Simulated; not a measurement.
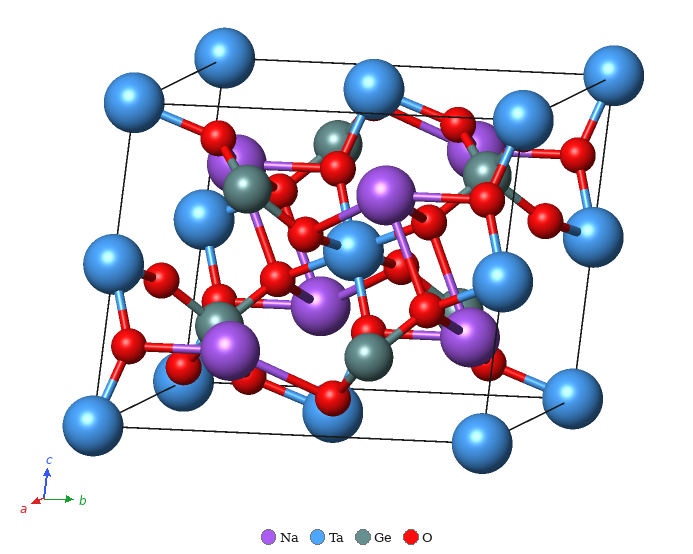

Ball-and-stick drawing of the structure, looking slightly off an axis. The conventional unit cell is outlined; an atom on or near a face, edge or corner is repeated at each equivalent position. Cell: a = 6.79 Å, b = 8.85 Å, c = 7.35 Å, α = 90.00°, β = 114.86°, γ = 90.00°.

The model is a measured structure from the Crystallography Open Database, scaled to 97.3 % of the listed volume; its atoms and cell weren't optimised. The program was used for an electronic-structure calculation on it.

Notes on the structure:

The material is NaTaGeO5. Space group C2/c (No. 15), lattice base-centred monoclinic. In the cell are 4 Na, 4 Ta, 4 Ge, 20 O, which makes 4 formula units. Around each Na lie seven O at about 2.3 to 2.7 Å. Ta bonds to six O in an octahedral arrangement at about 1.9 to 2.0 Å. Ge is linked to four O in a tetrahedral arrangement at about 1.7 Å. O takes three kinds of site: 4e with two Ta and one Na (about 1.9 Å to Ta, 2.3 Å to Na); 8f with one Na, one Ta and one Ge (about 2.5 Å to Na, 2.0 Å to Ta, 1.7 Å to Ge); 8f with two Na, one Ge and one Ta in a distorted tetrahedral arrangement (about 2.5 to 2.7 Å to Na, 1.7 Å to Ge, 2.0 Å to Ta). Some metal-metal contacts may not be counted. The bonds build a three-dimensional framework.

Computational set-up: DFT, PAW plane waves, r2SCAN, plane waves up to 500 eV, k-points about 0.25 Å⁻¹ apart, Fermi-Dirac smearing of 0.1 eV, no spin polarisation.

Predict the gap.

An insulator at this level, with a gap of 4.23 eV on the k-mesh.

What does a Bader analysis give?

Na +0.90 e; Ta +3.10 e; Ge +2.53 e; O -1.32 to -1.26 e.

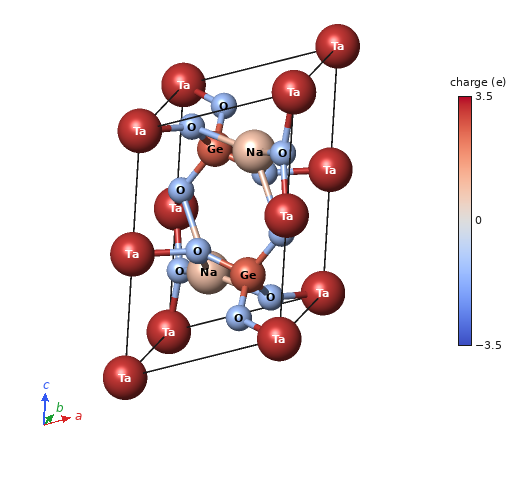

The atoms coloured by those charges. The run's cell of 16 atoms is drawn, so axes and origin can differ from the first picture.

Is the structure relaxed at this level of theory?

No. The largest force is 0.36 eV/Å, on O. The pressure is 5.0 GPa, so the cell would expand.

Cost: the run behind this (16 atoms in its input) took 6.2 min on one thread (processor not recorded). The program was a development build.
